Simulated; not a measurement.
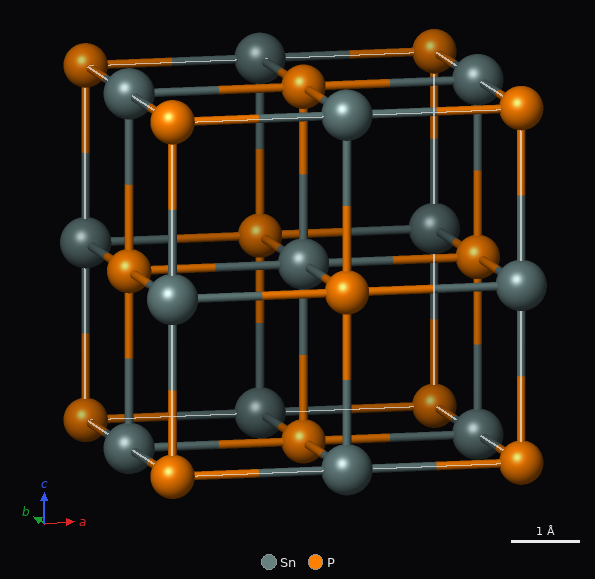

Ball-and-stick drawing of the structure, looking slightly off an axis. One conventional unit cell is outlined, and atoms on its boundary appear in each equivalent place. Cell: a = 5.357 Å, b = 5.357 Å, c = 5.357 Å, α = 90.00°, β = 90.00°, γ = 90.00°.

- Its composition is SnP.
- The symmetry is that of Fm-3m (No. 225), on a face-centred cubic lattice.
- Its structure type: rock salt (NaCl type).
- Counting shared atoms by their share gives 4 Sn, 4 P, or 8 atoms.
- The coordination shell of Sn holds six P in an octahedral arrangement at about 2.7 Å. The neighbours of P are six Sn in an octahedral arrangement at about 2.7 Å.
- The bonds build a three-dimensional framework.

Its origin is a structure listed in the Materials Project. The cell was then strained or its atoms displaced on purpose. The program was used for an electronic-structure calculation on it.

At this level of theory the cell isn't at rest (compressed, at 9 GPa), so its distances can differ from those at equilibrium, the more so the softer the solid.

Run time: the PBEsol single point behind this (2 atoms in its input) took 2.9 s (wall time) on one thread (processor not recorded). The program was a development build.
